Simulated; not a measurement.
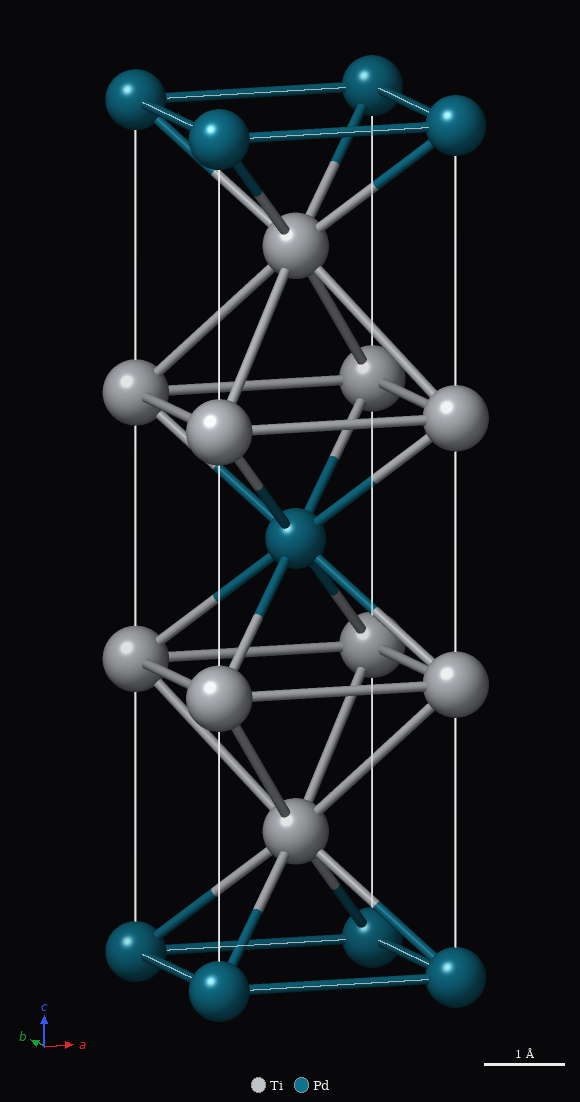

Crystal structure, ball-and-stick style, seen slightly off an axis. The wireframe shows the conventional unit cell.

The box has a = 3.143 Å, b = 3.143 Å, c = 10.830 Å, α = 90.00°, β = 90.00°, γ = 90.00°.

### Work out the formula from the picture.

Ti2Pd. The cell holds 4 Ti, 2 Pd, counting shared atoms by their share.

### Identify the Bravais lattice.

Body-centred tetragonal.

### What is the Hermann-Mauguin symbol of the space group?

I4/mmm (No. 139), with Ti on 4e and Pd on 2a.

Source of the structure: a structure as deposited in the Crystallography Open Database. The cell was then strained or its atoms displaced on purpose. It was set up as input for a calculation with the program.

Time and hardware: the PBE single point behind this (3 atoms in its input) was stopped at its time limit after 28 s of wall time on one thread (processor not recorded). The program was a development build.
